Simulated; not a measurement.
## Two runs on Ba₂CoWO₆

System: Ba₂CoWO₆ (Fm-3m, 10 atoms in the cell, total charge +2).
Method of the first run: DFT with PBE, PAW plane waves, no spin polarisation.

The structure derives from an entry of the Crystallography Open Database. Text and figures count atoms from 1; the logs count them from 0 in places.

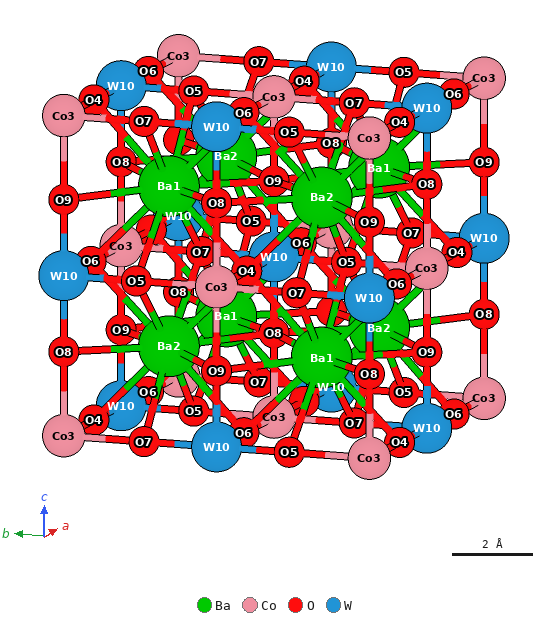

Fig. 1: The structure (ball-and-stick view of the cell 4 times as large as that of the calculation, set on its symmetry axes, seen at an oblique angle; atoms are numbered from 1 in the order of the input).

**Input, the first run**
```yaml
crystal:
  lattice:
    - [0.0, 4.11167, 4.11167]
    - [4.11167, 0.0, 4.11167]
    - [4.11167, 4.11167, 0.0]
  atoms:
    - { symbol: Ba, position: [0.25, 0.25, 0.25] }
    - { symbol: Ba, position: [0.75, 0.75, 0.75] }
    - { symbol: Co, position: [0.0, 0.0, 0.0] }
    - { symbol: O, position: [0.7375, 0.2625, 0.2625] }
    - { symbol: O, position: [0.2625, 0.7375, 0.2625] }
    - { symbol: O, position: [0.2625, 0.7375, 0.7375] }
    - { symbol: O, position: [0.7375, 0.2625, 0.7375] }
    - { symbol: O, position: [0.2625, 0.2625, 0.7375] }
    - { symbol: O, position: [0.7375, 0.7375, 0.2625] }
    - { symbol: W, position: [0.5, 0.5, 0.5] }
  symmetry: { tolerance: 0.0003 }
kpoints:
  mp_grid: { grid: [4, 4, 4], shift: [0, 0, 0] }
magnetization:
  spin_polarized: false
scf:
  occupations: { method: fermi_dirac, width: 0.0152 }
hamiltonian:
  pseudopotentials: { kind: paw }
  xc: pbe
total_charge: 2
basis:
  ecutwfc: 420
output:
  forces: true
  stress: true
  eigenvalues: true
```

Command:
```bash
dft run input.yaml --threads 1 --pin off --max-ram 2560MiB --backend cpu --events-out ev --progress --plain --runs-dir out
```

Hardware: 1 thread of Arm Neoverse V1, 24 GiB of memory available, shared host.

**Output, shortened to warnings, some set-up lines, iterations and results (the first run)**
```
Basis set: ecut = 420 eV, 2733 PW (Γ), exchange–correlation on 80×80×80 points (8 copies of the dense FFT grid, shifted against one another)
Symmetry: 48 space group operations
k-points: 8 of 64
Initial density: superposition of atomic densities (neutral atoms scaled as one to the charged cell's electrons: chi_scale 0, normalization atom), corrected by the library's trained network
[...]
SCF iter   1: F=—  HF=-30848.816015 eV  |F-HF|=—  |Δ(HF+E_count)|=         —  Δρ=3.07e-1  dr2=1.08e2  ethr=1.77e-3  ⟨swp⟩=6.2  Hψ=1840  notcnv=0
SCF iter   2: F=—  HF=-30851.363872 eV  |F-HF|=—  |Δ(HF+E_count)|=    2.55e0  Δρ=3.95e-1  dr2=1.96e2  ethr=1.77e-3  ⟨swp⟩=4.0  Hψ=1321  notcnv=0  defer=27
SCF iter   3: F=—  HF=-30843.420595 eV  |F-HF|=—  |Δ(HF+E_count)|=    7.94e0  Δρ=1.36e-1  dr2=1.99e1  ethr=1.77e-3  ⟨swp⟩=3.2  Hψ=1047  notcnv=0  defer=24
SCF iter   4: F=—  HF=-30842.096762 eV  |F-HF|=—  |Δ(HF+E_count)|=    1.32e0  Δρ=3.11e-2  dr2=9.46e-1  ethr=1.77e-3  ⟨swp⟩=2.8  Hψ=887  notcnv=0  defer=33
SCF iter   5: F=—  HF=-30842.287686 eV  |F-HF|=—  |Δ(HF+E_count)|=   1.91e-1  Δρ=6.28e-2  dr2=4.84e0  ethr=1.11e-3  ⟨swp⟩=2.1  Hψ=772  notcnv=0  defer=36  recentre
[... 6 lines ...]
SCF iter  12: F=—  HF=-30842.142533 eV  |F-HF|=—  |Δ(HF+E_count)|=   5.93e-5  Δρ=3.02e-4  dr2=1.14e-4  ethr=3.35e-8  ⟨swp⟩=2.0  Hψ=715  notcnv=0  defer=13
SCF iter  13: F=—  HF=-30842.142531 eV  |F-HF|=—  |Δ(HF+E_count)|=   2.05e-6  Δρ=4.60e-5  dr2=2.04e-6  ethr=3.35e-8  ⟨swp⟩=1.9  Hψ=459  notcnv=0  defer=13
SCF iter  14: F=—  HF=-30842.142531 eV  |F-HF|=—  |Δ(HF+E_count)|=   9.30e-8  Δρ=9.82e-6  dr2=1.06e-7  ethr=2.40e-9  ⟨swp⟩=1.8  Hψ=393  notcnv=0  defer=13
SCF iter  15: F=-30842.142532 eV  HF=-30842.142532 eV  |F-HF|=2.17e-9  |Δ(HF+E_count)|=   2.00e-8  Δρ=1.17e-6  dr2=2.27e-9  ethr=1.18e-10  ⟨swp⟩=12.0  Hψ=1768  notcnv=0
SCF 1 converged in 15 iterations: F = -30842.142532 eV  dr2 = 2.27e-9
SCF converged after 15 iterations
Free energy (F): -30842.142532 eV
Harris-Foulkes:  -30842.142532 eV  (|F-HF|=2.17e-9)
Internal energy: -30842.126429 eV  (E = F + TS)
E sigma→0 (E₀):  -30842.134480 eV
Entropy (-TS):   -0.016102 eV (-1.610 meV/atom)
Fermi energy:    9.230905 eV
--- Per-component energies (eV) ---
  E_band       = -620.331101
  E_kinetic    = 2232.757125
  E_local      = -7580.023704  (includes V_loc(G=0)·N_el)
  E_nonlocal   = 844.067467
  E_hartree    = 3002.715520
  E_xc         = -1180.501761
  E_vxc        = -1248.036506  (∫ρ·V_xc dr)
  E_paw        = -21461.813185  (= ΣΔE_a)
  E_vpaw       = -874.542268  (= ΣTr[D̂ρ^β])
  E_aug_tail   = 0.013895  (compensation charges beyond the density's cutoff)
  E_ewald      = -6699.341785
  E_smearing   = -0.016102  (= −TS)
  E_closure    = -0.000000  (closes the sum)
  E_deformation_potential = 40.164475  (in the stress; not in F)
  Σ components = -30842.142532   (vs F -30842.142532, Δ=0.00e0)
--- Forces (eV/Å), atoms counted from 1 ---
  atom   1  Ba    -0.00000000     0.00000000     0.00000000
  atom   2  Ba    -0.00000000    -0.00000000    -0.00000000
  atom   3  Co     0.00000000    -0.00000000    -0.00000000
  atom   4  O     -0.90908592     0.00000000     0.00000000
  atom   5  O      0.00000000    -0.90908592     0.00000000
  atom   6  O      0.90908592    -0.00000000     0.00000000
  atom   7  O      0.00000000     0.90908592    -0.00000000
  atom   8  O      0.00000000     0.00000000    -0.90908592
  atom   9  O     -0.00000000     0.00000000     0.90908592
  atom  10  W      0.00000000    -0.00000000    -0.00000000
  max |Σ_I F_I| component: 9.99e-16 eV/Å
--- Stress (GPa, compression-positive) ---
        3.125077       0.000000      -0.000000
       -0.000000       3.125077       0.000000
       -0.000000       0.000000       3.125077
  P = ⅓ Tr σ = 3.1251 GPa (31.251 kbar)
```

For the second run the input was changed thus:
```diff
-total_charge: 2
+total_charge: 1
```

What does this change do to the results?

The total energies belong to different systems, so their difference says nothing on which is more stable or more accurate. The pressure goes from 3.13 to −2.93 GPa. The largest force goes from 0.909 to 0.827 eV/Å. A charged cell is computed with a uniform neutralising background, so its energy and pressure depend on the cell and aren't those of a real crystal. The SCF takes 11 iterations against 15.

**Output, shortened to warnings, some set-up lines, iterations and results (the second run)**
```
Basis set: ecut = 420 eV, 2733 PW (Γ), exchange–correlation on 80×80×80 points (8 copies of the dense FFT grid, shifted against one another)
Symmetry: 48 space group operations
k-points: 8 of 64
Initial density: superposition of atomic densities (neutral atoms scaled as one to the charged cell's electrons: chi_scale 0, normalization atom), corrected by the library's trained network
[...]
SCF iter   1: F=—  HF=-30833.248494 eV  |F-HF|=—  |Δ(HF+E_count)|=         —  Δρ=1.07e-1  dr2=1.27e1  ethr=1.77e-3  ⟨swp⟩=6.1  Hψ=1842  notcnv=0
SCF iter   2: F=—  HF=-30832.656113 eV  |F-HF|=—  |Δ(HF+E_count)|=   5.92e-1  Δρ=2.45e-2  dr2=7.61e-1  ethr=1.77e-3  ⟨swp⟩=2.0  Hψ=691  notcnv=0  defer=32
SCF iter   3: F=—  HF=-30832.620683 eV  |F-HF|=—  |Δ(HF+E_count)|=   3.54e-2  Δρ=8.97e-3  dr2=1.03e-1  ethr=8.84e-4  ⟨swp⟩=2.0  Hψ=424  notcnv=0  defer=36
SCF iter   4: F=—  HF=-30832.628195 eV  |F-HF|=—  |Δ(HF+E_count)|=   7.51e-3  Δρ=4.86e-3  dr2=1.55e-2  ethr=1.20e-4  ⟨swp⟩=2.2  Hψ=839  notcnv=0  defer=36
SCF iter   5: F=—  HF=-30832.628350 eV  |F-HF|=—  |Δ(HF+E_count)|=   1.55e-4  Δρ=2.41e-3  dr2=6.12e-3  ethr=1.80e-5  ⟨swp⟩=2.0  Hψ=454  notcnv=0  defer=36
SCF iter   6: F=—  HF=-30832.627946 eV  |F-HF|=—  |Δ(HF+E_count)|=   4.04e-4  Δρ=9.99e-4  dr2=1.21e-3  ethr=7.12e-6  ⟨swp⟩=2.0  Hψ=661  notcnv=0  defer=36
SCF iter   7: F=—  HF=-30832.627879 eV  |F-HF|=—  |Δ(HF+E_count)|=   6.63e-5  Δρ=1.61e-4  dr2=1.91e-5  ethr=1.40e-6  ⟨swp⟩=1.1  Hψ=389  notcnv=0  defer=36
SCF iter   8: F=—  HF=-30832.627816 eV  |F-HF|=—  |Δ(HF+E_count)|=   6.35e-5  Δρ=1.06e-4  dr2=1.15e-5  ethr=2.23e-8  ⟨swp⟩=2.0  Hψ=736  notcnv=0  defer=36
SCF iter   9: F=—  HF=-30832.627816 eV  |F-HF|=—  |Δ(HF+E_count)|=   5.67e-7  Δρ=8.85e-5  dr2=8.95e-6  ethr=1.34e-8  ⟨swp⟩=1.0  Hψ=388  notcnv=0  defer=36
SCF iter  10: F=—  HF=-30832.627816 eV  |F-HF|=—  |Δ(HF+E_count)|=   4.05e-7  Δρ=1.24e-5  dr2=1.93e-7  ethr=1.04e-8  ⟨swp⟩=1.1  Hψ=389  notcnv=0  defer=36
SCF iter  11: F=-30832.627816 eV  HF=-30832.627816 eV  |F-HF|=9.60e-10  |Δ(HF+E_count)|=   1.21e-8  Δρ=1.01e-6  dr2=1.40e-9  ethr=1.16e-10  ⟨swp⟩=13.5  Hψ=2115  notcnv=0
SCF 1 converged in 11 iterations: F = -30832.627816 eV  dr2 = 1.40e-9
SCF converged after 11 iterations
Free energy (F): -30832.627816 eV
Harris-Foulkes:  -30832.627816 eV  (|F-HF|=9.60e-10)
Internal energy: -30832.620095 eV  (E = F + TS)
E sigma→0 (E₀):  -30832.623955 eV
Entropy (-TS):   -0.007721 eV (-0.772 meV/atom)
Fermi energy:    9.887616 eV
--- Per-component energies (eV) ---
  E_band       = -591.087397
  E_kinetic    = 2253.096034
  E_local      = -7606.595280  (includes V_loc(G=0)·N_el)
  E_nonlocal   = 850.762920
  E_hartree    = 3028.669535
  E_xc         = -1191.421334
  E_vxc        = -1262.326873  (∫ρ·V_xc dr)
  E_paw        = -21467.804240  (= ΣΔE_a)
  E_vpaw       = -883.374491  (= ΣTr[D̂ρ^β])
  E_aug_tail   = 0.014057  (compensation charges beyond the density's cutoff)
  E_ewald      = -6699.341785
  E_smearing   = -0.007721  (= −TS)
  E_closure    = -0.000000  (closes the sum)
  E_deformation_potential = 20.082238  (in the stress; not in F)
  Σ components = -30832.627816   (vs F -30832.627816, Δ=0.00e0)
--- Forces (eV/Å), atoms counted from 1 ---
  atom   1  Ba     0.00000000     0.00000000     0.00000000
  atom   2  Ba    -0.00000000     0.00000000     0.00000000
  atom   3  Co     0.00000000    -0.00000000     0.00000000
  atom   4  O     -0.82740157     0.00000000     0.00000000
  atom   5  O     -0.00000000    -0.82740157    -0.00000000
  atom   6  O      0.82740157    -0.00000000     0.00000000
  atom   7  O      0.00000000     0.82740157    -0.00000000
  atom   8  O      0.00000000    -0.00000000    -0.82740157
  atom   9  O      0.00000000    -0.00000000     0.82740157
  atom  10  W      0.00000000     0.00000000    -0.00000000
  max |Σ_I F_I| component: 4.44e-16 eV/Å
--- Stress (GPa, compression-positive) ---
       -2.925691       0.000000       0.000000
        0.000000      -2.925691      -0.000000
       -0.000000      -0.000000      -2.925691
  P = ⅓ Tr σ = -2.9257 GPa (-29.257 kbar)
```

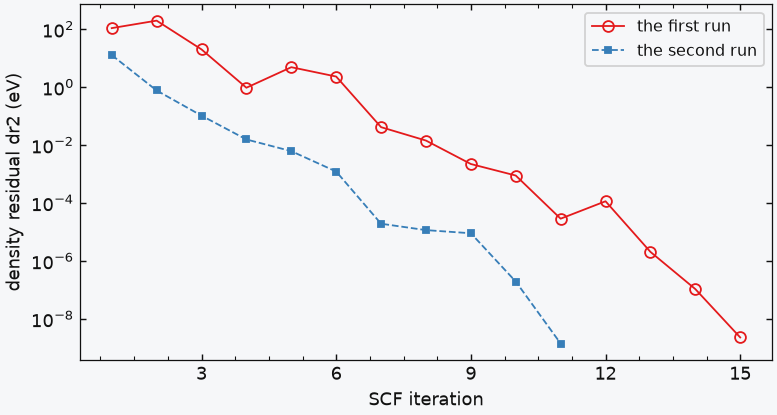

Fig. 2: Convergence of the two runs: density residual dr2 against the SCF iteration. The first run takes 15 iterations in all, and the second run takes 11.

**The two runs side by side**

| quantity | the first run | the second run |
| --- | --- | --- |
| outcome | converged | converged |
| free energy per atom (eV) | −3084.2143 | −3083.2628 |
| energy per atom, smearing taken to zero (eV) | −3084.2134 | −3083.2624 |
| pressure (GPa) | 3.13 | −2.93 |
| largest force (eV/Å) | 0.909 | 0.827 |
| SCF iterations | 15 | 11 |
| irreducible k-points | 8 | 8 |
| plane waves at Γ | 2733 | 2733 |
| wall time (shared host) | 8.1 s | 6.4 s |

For both runs: The run has no spin polarisation, so a magnetic state may lie lower. Spin–orbit coupling is left out, which matters for W.
